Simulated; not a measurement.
Geometry relaxation of NaAl₁₈As₁₈ (charge +1) (part 3 of 3)

Continued. System: NaAl₁₈As₁₈ (defect cell, 37 atoms in the cell, total charge +1). Method: DFT PBE, scalar-relativistic, plane waves, PAW, no spin polarisation; cutoff 420 eV, 2×2×2 k-mesh, Gaussian smearing of 0.01 eV. The structure derives from a Materials Project entry. It belongs to a series of runs on one base structure; here: Na interstitial, charge +1, atoms relaxed at the host's cell.

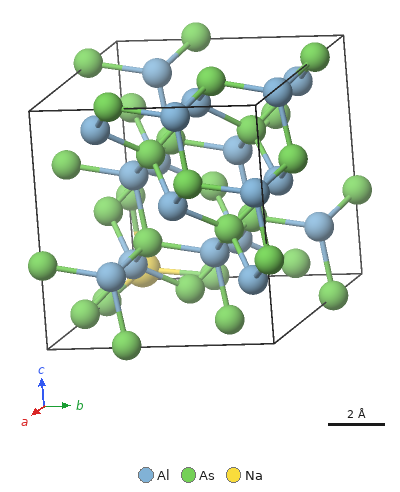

Figure 1. The geometry at step 3 of the log (ball-and-stick view of the cell of the calculation, seen slightly off an axis).

## The program's output, continued
```
  k-point 3: bands = ["-45.5897", "-28.2716", "-28.2712", "-28.2705", "-28.2674", "-28.2673", "-28.2670", "-28.2669", "-28.2663", "-28.2662", "-28.2594", "-28.2591", "-28.2584", "-28.2565", "-28.2561", "-28.2553", "-28.2417", "-28.2414", "-28.2412", "-28.2386", "-28.2384", "-28.2380", "-28.2338", "-28.2334", "-28.2331", "-28.2284", "-28.2283", "-28.2281", "-28.2280", "-28.2278", "-28.2276", "-28.2068", "-28.2061", "-28.2058", "-28.1988", "-28.1981", "-28.1978", "-28.1948", "-28.1942", "-28.1934",
      "-28.1881", "-28.1874", "-28.1872", "-28.1856", "-28.1850", "-28.1847", "-28.1686", "-28.1678", "-28.1676", "-28.1663", "-28.1654", "-28.1651", "-28.1629", "-28.1619", "-28.1618", "-28.1570", "-28.1561", "-28.1559", "-28.1537", "-28.1528", "-28.1525", "-28.1506", "-28.1503", "-28.1501", "-28.1473", "-28.1471", "-28.1469", "-28.1451", "-28.1449", "-28.1446", "-28.1378", "-28.1376", "-28.1372", "-28.1362", "-28.1359", "-28.1357", "-28.1161", "-28.1158", "-28.1157", "-28.1156",
      "-28.1153", "-28.1152", "-28.1135", "-28.1133", "-28.1128", "-28.1058", "-28.1055", "-28.1053", "-28.1045", "-28.1042", "-28.1040", "-17.5489", "-17.5488", "-17.5273", "-5.2797", "-4.9210", "-4.7529", "-4.7391", "-4.6019", "-4.2363", "-4.2324", "-4.1303", "-4.0697", "-4.0299", "-4.0132", "-3.9835", "-3.9810", "-3.8648", "-3.8564", "-3.7338", "-3.6443", "-3.6417", "0.7316", "0.9566", "0.9847", "1.0078", "1.0634", "1.0640", "1.1893", "1.2015",
      "1.2910", "1.3978", "1.4076", "1.8186", "1.8315", "2.2060", "2.6640", "2.6917", "2.8519", "2.8938", "3.0851", "3.3045", "3.3319", "3.3437", "3.3911", "3.4380", "3.4768", "3.5329", "3.8051", "3.8429", "3.9009", "4.1006", "4.1167", "4.2319", "4.3750", "4.4450", "4.4498", "4.4812", "4.4941", "4.5022", "4.5564", "4.6005", "4.7289", "4.9015", "4.9179", "4.9696", "4.9799", "5.0178", "5.0189", "5.1179",
      "5.2428", "5.3729", "5.3952", "5.5236", "5.8355", "5.9883", "8.1666", "8.1928", "8.6518", "8.6527", "8.7823", "9.0803", "9.0841", "9.1311", "9.1410", "9.1703", "9.2421", "9.2725", "9.3099", "9.5427", "9.6300", "9.6700", "9.8813", "9.8992", "10.0643", "10.1820", "10.2054", "10.3443", "10.3782", "10.4205", "10.4823", "10.5328", "10.5401", "10.6190", "10.6279", "10.6517", "10.7405", "10.7527", "10.7736", "10.7974",
      "11.0128", "11.2677", "11.2932"]
--- Relaxed structure (4 steps of the walk, 4 accepted, 0 SCFs on fresh bases) ---
  F+E_penalty+E_count = -98595.84608560 eV   max|allowed force component| = 8.029e-3 eV/Å
  atoms:
    - { symbol: Al, position: [0.22119437246314716, 0.22233032964712698, 0.5553177761488253] }
    - { symbol: Al, position: [0.8907578014483959, 0.5564259091893047, 0.5556973873407697] }
    - { symbol: Al, position: [0.554837569698574, 0.22229857668331043, 0.22158289724226196] }
    - { symbol: Al, position: [0.8785626752915602, 0.23569345961108756, 0.879022547749376] }
    - { symbol: Al, position: [0.221180751174906, 0.5560340164225237, 0.221677800155073] }
    - { symbol: Al, position: [0.5551638802391938, 0.8918892337547163, 0.5558400117314639] }
    - { symbol: Al, position: [0.8786204054700097, 0.8796910689702175, 0.2350668750786924] }
    - { symbol: Al, position: [0.5551880840092341, 0.5564202633898616, 0.891163267097908] }
    - { symbol: Al, position: [0.23448586477059735, 0.8798360677747958, 0.8790191623240331] }
    - { symbol: Al, position: [0.6081913141623708, 0.2779695501199472, 0.6086493159030852] }
    - { symbol: Al, position: [0.2767885734979928, 0.6093486602616279, 0.6086490342383004] }
    - { symbol: Al, position: [0.9415357893103022, 0.2811710176412072, 0.280436671694039] }
    - { symbol: Al, position: [0.2800009003709803, 0.28116029660213504, 0.9420524330122471] }
    - { symbol: Al, position: [0.6082476539185256, 0.6093398908917648, 0.2772850558990537] }
    - { symbol: Al, position: [0.943424787120293, 0.9444861131658417, 0.617699148503944] }
    - { symbol: Al, position: [0.2799361820405126, 0.9427697435236698, 0.28047599636149634] }
    - { symbol: Al, position: [0.9433678924210319, 0.6183192056052963, 0.9441413210030933] }
    - { symbol: Al, position: [0.6171608185467894, 0.9446491289305587, 0.9440301685384953] }
    - { symbol: As, position: [0.3456829547219504, 0.3468544325296494, 0.6790379389592907] }
    - { symbol: As, position: [0.014137141430818623, 0.6812798884217105, 0.680856015581861] }
    - { symbol: As, position: [0.678551192807836, 0.34681935738400216, 0.3461534969773299] }
    - { symbol: As, position: [0.01142592487767434, 0.354720014283685, 0.011923464917186696] }
    - { symbol: As, position: [0.34573036397465295, 0.6797439854552391, 0.34617068521373595] }
    - { symbol: As, position: [0.680230848779614, 0.015311864025010058, 0.680781138775135] }
    - { symbol: As, position: [0.011385819577976727, 0.012578721506969537, 0.35411343691431285] }
    - { symbol: As, position: [0.6801574911958093, 0.6814173032571333, 0.01464890128115548] }
    - { symbol: As, position: [0.35355179472860854, 0.01261192360186289, 0.011881575588092635] }
    - { symbol: As, position: [0.7291348655187266, 0.4095293777099108, 0.7295995089765895] }
    - { symbol: As, position: [0.40824160349203986, 0.730319691762888, 0.7296587796716736] }
    - { symbol: As, position: [0.06911110583107533, 0.4034831349055127, 0.4028306029306098] }
    - { symbol: As, position: [0.4023631016303163, 0.40355838962665264, 0.06957523733630741] }
    - { symbol: As, position: [0.729101583814997, 0.7303610560839736, 0.40891316900163976] }
    - { symbol: As, position: [0.06952232975102685, 0.07072277935591426, 0.7394648357648934] }
    - { symbol: As, position: [0.4023781867657962, 0.070252596052544, 0.40284701266867173] }
    - { symbol: As, position: [0.06958261318905967, 0.7402201692647374, 0.07007040964509498] }
    - { symbol: As, position: [0.7391085081100511, 0.07070057551735048, 0.07004638085000467] }
    - { symbol: Na, position: [0.05896103694755131, 0.060191397570259285, 0.05954324772425533] }
```

## Trajectory as extended XYZ (Å, eV, eV/Å), 4 frames, from step=1 to step=4
```
37
Lattice="6.0625 -3.5002 6.6412 0.0000 7.0003 6.6412 -6.0625 -3.5002 6.6412" Properties=species:S:1:pos:R:3:forces:R:3 step=1 energy=-98595.77014
Al   -2.0270   -1.1638    6.6240    0.0231   0.0313   0.1314
Al    2.0338   -1.1702   13.3019   -0.0001  -0.0308   0.0759
Al    2.0225   -1.1639    6.6241   -0.0199   0.0600   0.0948
Al    0.0038   -4.5301   13.2036   -0.1665   0.4373   0.2778
Al   -0.0026    2.3433    6.6238    0.0268  -0.0330   0.0975
Al   -0.0027    2.3566   13.3018   -0.0094   0.0149   0.0872
Al    3.8866    2.2441   13.1958    0.2661   0.3359   0.3226
Al   -2.0385   -1.1707   13.3015   -0.0284  -0.0196   0.0890
Al   -3.9068    2.2969   13.2158    0.1340  -0.4261   0.2074
Al   -0.0025   -2.3116    9.9309    0.0044   0.0094   0.0043
Al   -2.0079    1.1626    9.9308    0.0033   0.0005  -0.0006
Al    4.0115   -2.3124    9.9791   -0.0812   0.0352   0.0492
Al   -4.0163   -2.3129    9.9792   -0.0564   0.1503   0.0558
Al    2.0036    1.1626    9.9306    0.0034  -0.0003  -0.0301
Al    1.9762    1.1469   16.6491   -0.0807  -0.0348   0.0982
Al   -0.0025    4.6395    9.9790   -0.0256  -0.0064   0.0144
Al   -0.0024   -2.2797   16.6490   -0.0133   0.1192  -0.0099
Al   -1.9806    1.1469   16.6493    0.0333  -0.0017  -0.2329
As   -2.0205   -1.1606    9.1080   -0.0192  -0.0007  -0.0406
As   -4.0391    2.3355    9.1484   -0.0011   0.0058  -0.0238
As    2.0156   -1.1605    9.1081    0.0095  -0.0182  -0.0458
As   -0.0264    2.4241    2.5203    0.1802  -0.2994  -0.2401
As   -0.0023    2.3350    9.1080    0.0029   0.0300  -0.0386
As   -0.0022   -4.6570    9.1480    0.0034  -0.0098  -0.0417
As   -2.0942   -1.1909    2.5257    0.2005   0.0268  -0.2828
As    4.0347    2.3355    9.1480   -0.0037   0.0263  -0.0302
As    2.0816   -1.1838    2.5284   -0.0641  -0.0742  -0.2109
As   -0.0024   -2.2303   12.4131    0.0339  -0.1872  -0.0158
As   -1.9384    1.1229   12.4133   -0.1474   0.1160  -0.0159
As   -2.0223    1.1716    5.8150   -0.0226  -0.0016  -0.0422
As    2.0172    1.1714    5.8152   -0.0062   0.0226  -0.0370
As    1.9332    1.1230   12.4131   -0.1028  -0.0546  -0.1232
As   -4.0818   -2.3426    5.8802    0.2837   0.1492  -0.4281
As   -0.0023   -2.3270    5.8148   -0.0107  -0.0270  -0.0493
As   -0.0025    4.6948    5.8467    0.0278   0.0179  -0.0107
As    4.0623   -2.3082    5.8132   -0.1022  -0.3465   0.2908
Na    0.0271    0.0015    1.1958   -0.2745  -0.0168   0.0529
37
Lattice="6.0625 -3.5002 6.6412 0.0000 7.0003 6.6412 -6.0625 -3.5002 6.6412" Properties=species:S:1:pos:R:3:forces:R:3 step=2 energy=-98595.83910
Al   -2.0164   -1.1529    6.6404   -0.0553  -0.0423  -0.0302
Al    2.0315   -1.1670   13.3042    0.0015   0.0213   0.0073
Al    2.0168   -1.1561    6.6389    0.0038  -0.0311  -0.0210
Al   -0.0043   -4.5106   13.2232    0.0243   0.0304   0.0312
Al   -0.0010    2.3392    6.6370   -0.0257   0.0305  -0.0036
Al   -0.0024    2.3543   13.3050    0.0012  -0.0131  -0.0070
Al    3.9112    2.2573   13.2335   -0.0425  -0.0168  -0.0219
Al   -2.0362   -1.1669   13.3082    0.0212   0.0254   0.0008
Al   -3.9093    2.2767   13.2268    0.0039  -0.0462   0.0188
Al   -0.0041   -2.3121    9.9309   -0.0016  -0.0133   0.0100
Al   -2.0095    1.1679    9.9304   -0.0070   0.0047   0.0206
Al    4.0070   -2.3098    9.9806   -0.0080   0.0092   0.0314
Al   -4.0116   -2.3118    9.9890   -0.0285  -0.0035  -0.0308
Al    2.0076    1.1663    9.9268    0.0100   0.0065   0.0389
Al    1.9798    1.1517   16.6232   -0.0291  -0.0151   0.0874
Al   -0.0054    4.6371    9.9832    0.0130   0.0133   0.0214
Al   -0.0035   -2.2965   16.6312   -0.0122   0.0376   0.0242
Al   -1.9912    1.1536   16.6466    0.0093  -0.0017  -0.0251
As   -2.0216   -1.1566    9.1152    0.0011  -0.0064  -0.0110
As   -4.0422    2.3338    9.1435    0.0011  -0.0036  -0.0239
As    2.0132   -1.1595    9.1124    0.0041   0.0098  -0.0002
As   -0.0043    2.3847    2.4988    0.0269   0.0842   0.0360
As   -0.0012    2.3377    9.1119   -0.0080  -0.0120  -0.0079
As   -0.0084   -4.6566    9.1432    0.0006   0.0089  -0.0005
As   -2.0737   -1.1869    2.5057   -0.0570  -0.0601   0.0300
As    4.0370    2.3421    9.1474    0.0062  -0.0291  -0.0213
As    2.0633   -1.1875    2.5038    0.0492  -0.0182   0.0250
As   -0.0009   -2.2372   12.4115   -0.0291  -0.0264  -0.0026
As   -1.9489    1.1312   12.4116   -0.0001  -0.0012  -0.0067
As   -2.0244    1.1769    5.8145    0.0292  -0.0067  -0.0158
As    2.0191    1.1772    5.8207    0.0044  -0.0305  -0.0258
As    1.9484    1.1334   12.4117   -0.0477  -0.0304  -0.0250
As   -4.0556   -2.3284    5.8339    0.0203   0.0166  -0.0242
As   -0.0022   -2.3288    5.8166    0.0098   0.0326  -0.0101
As    0.0006    4.6869    5.8364    0.0196   0.0105  -0.0040
As    4.0509   -2.3382    5.8466   -0.0209   0.0168  -0.0237
Na   -0.0226   -0.0058    1.1881    0.1121   0.0495  -0.0420
37
Lattice="6.0625 -3.5002 6.6412 0.0000 7.0003 6.6412 -6.0625 -3.5002 6.6412" Properties=species:S:1:pos:R:3:forces:R:3 step=3 energy=-98595.84608
Al   -2.0256   -1.1615    6.6335    0.0014   0.0012  -0.0044
Al    2.0313   -1.1677   13.3015   -0.0040  -0.0005  -0.0053
Al    2.0204   -1.1614    6.6327   -0.0030   0.0006   0.0007
Al   -0.0028   -4.5019   13.2377    0.0004   0.0024   0.0047
Al   -0.0030    2.3424    6.6338   -0.0006  -0.0041  -0.0033
Al   -0.0041    2.3548   13.3016    0.0027  -0.0016  -0.0026
Al    3.9015    2.2600   13.2384   -0.0039   0.0002   0.0032
Al   -2.0368   -1.1673   13.3008    0.0036  -0.0001  -0.0017
Al   -3.9075    2.2617   13.2381    0.0001  -0.0028   0.0024
Al   -0.0028   -2.3133    9.9273   -0.0008  -0.0011   0.0014
Al   -2.0119    1.1665    9.9271   -0.0013   0.0002   0.0002
Al    4.0079   -2.3088    9.9826   -0.0059  -0.0012   0.0002
Al   -4.0137   -2.3092    9.9831    0.0042   0.0040  -0.0007
Al    2.0065    1.1661    9.9277   -0.0036  -0.0003   0.0023
Al    1.9747    1.1475   16.6402    0.0035   0.0022   0.0021
Al   -0.0033    4.6382    9.9829    0.0006  -0.0075  -0.0007
Al   -0.0047   -2.2782   16.6416    0.0062  -0.0017  -0.0021
Al   -1.9816    1.1484   16.6417   -0.0001   0.0026  -0.0021
As   -2.0210   -1.1586    9.1089   -0.0014  -0.0018   0.0017
As   -4.0420    2.3366    9.1401   -0.0028   0.0030   0.0029
As    2.0152   -1.1588    9.1085    0.0016   0.0007  -0.0002
As   -0.0030    2.4014    2.5108    0.0010   0.0080   0.0019
As   -0.0027    2.3367    9.1093   -0.0003   0.0034   0.0003
As   -0.0033   -4.6566    9.1404   -0.0016  -0.0028  -0.0001
As   -2.0778   -1.1913    2.5109   -0.0047  -0.0025   0.0038
As    4.0346    2.3382    9.1397    0.0032   0.0014   0.0012
As    2.0714   -1.1908    2.5107    0.0037  -0.0042   0.0050
As   -0.0028   -2.2390   12.4075    0.0003   0.0000  -0.0006
As   -1.9486    1.1296   12.4072    0.0009  -0.0005  -0.0001
As   -2.0232    1.1726    5.8138    0.0021   0.0019   0.0035
As    2.0175    1.1732    5.8143   -0.0031  -0.0020   0.0002
As    1.9411    1.1295   12.4082    0.0031  -0.0007  -0.0042
As   -4.0615   -2.3365    5.8423    0.0035   0.0027  -0.0009
As   -0.0028   -2.3266    5.8142    0.0002   0.0030   0.0012
As   -0.0030    4.6930    5.8434    0.0000  -0.0044  -0.0025
As    4.0562   -2.3373    5.8433   -0.0062   0.0025  -0.0024
Na   -0.0035    0.0066    1.1867    0.0012  -0.0002  -0.0053
37
Lattice="6.0625 -3.5002 6.6412 0.0000 7.0003 6.6412 -6.0625 -3.5002 6.6412" Properties=species:S:1:pos:R:3:forces:R:3 step=4 energy=-98595.84609
Al   -2.0256   -1.1615    6.6335    0.0014   0.0012  -0.0044
Al    2.0313   -1.1677   13.3015   -0.0040  -0.0005  -0.0053
Al    2.0204   -1.1614    6.6327   -0.0030   0.0005   0.0007
Al   -0.0028   -4.5019   13.2377    0.0004   0.0024   0.0047
Al   -0.0030    2.3424    6.6338   -0.0006  -0.0041  -0.0033
Al   -0.0041    2.3548   13.3016    0.0027  -0.0016  -0.0026
Al    3.9015    2.2600   13.2384   -0.0039   0.0002   0.0032
Al   -2.0368   -1.1673   13.3008    0.0036  -0.0001  -0.0018
Al   -3.9075    2.2617   13.2381    0.0001  -0.0028   0.0024
Al   -0.0028   -2.3133    9.9273   -0.0008  -0.0011   0.0014
Al   -2.0119    1.1665    9.9271   -0.0013   0.0002   0.0002
Al    4.0079   -2.3088    9.9826   -0.0059  -0.0012   0.0002
Al   -4.0137   -2.3092    9.9831    0.0042   0.0040  -0.0007
Al    2.0065    1.1661    9.9277   -0.0036  -0.0003   0.0023
Al    1.9747    1.1475   16.6402    0.0035   0.0022   0.0021
Al   -0.0033    4.6382    9.9829    0.0006  -0.0075  -0.0008
Al   -0.0047   -2.2782   16.6416    0.0061  -0.0016  -0.0020
Al   -1.9816    1.1484   16.6417   -0.0001   0.0026  -0.0021
As   -2.0210   -1.1586    9.1089   -0.0014  -0.0018   0.0017
As   -4.0420    2.3366    9.1401   -0.0028   0.0030   0.0029
As    2.0152   -1.1588    9.1085    0.0016   0.0007  -0.0001
As   -0.0030    2.4014    2.5108    0.0010   0.0080   0.0019
As   -0.0027    2.3367    9.1093   -0.0003   0.0034   0.0003
As   -0.0033   -4.6566    9.1404   -0.0017  -0.0028  -0.0001
As   -2.0778   -1.1913    2.5109   -0.0047  -0.0025   0.0038
As    4.0346    2.3382    9.1397    0.0032   0.0014   0.0012
As    2.0714   -1.1908    2.5107    0.0037  -0.0042   0.0050
As   -0.0028   -2.2390   12.4075    0.0003   0.0000  -0.0005
As   -1.9486    1.1296   12.4072    0.0009  -0.0005  -0.0001
As   -2.0232    1.1726    5.8138    0.0021   0.0019   0.0035
As    2.0175    1.1732    5.8143   -0.0031  -0.0020   0.0001
As    1.9411    1.1295   12.4082    0.0031  -0.0007  -0.0042
As   -4.0615   -2.3365    5.8423    0.0035   0.0027  -0.0009
As   -0.0028   -2.3266    5.8142    0.0002   0.0030   0.0012
As   -0.0030    4.6930    5.8434    0.0000  -0.0044  -0.0025
As    4.0562   -2.3373    5.8433   -0.0062   0.0025  -0.0024
Na   -0.0035    0.0066    1.1867    0.0012  -0.0002  -0.0053
```

## Key numbers

```json
{"quantity": "outcome", "value": "converged"}
{"quantity": "electrons treated", "value": "332"}
{"quantity": "free energy", "value": "−98595.8461 eV"}
{"quantity": "Fermi energy", "value": "7.102 eV"}
{"quantity": "gap on the k-point mesh", "value": "2.03 eV"}
{"quantity": "final volume", "value": "845.54 Å³"}
{"quantity": "largest force (length of the vector) at the end", "value": "0.008 eV/Å"}
{"quantity": "hardware", "value": "4 threads of Intel Xeon (Granite Rapids), 32 GiB of memory available, shared host"}
{"quantity": "wall time", "value": "53 s (CPU time 3.5 min)"}
{"quantity": "peak memory", "value": "3.2 GiB"}
```

## Remarks

The cell is charged and computed with a neutralising background, so its energy and pressure depend on the cell and aren't those of a real crystal.
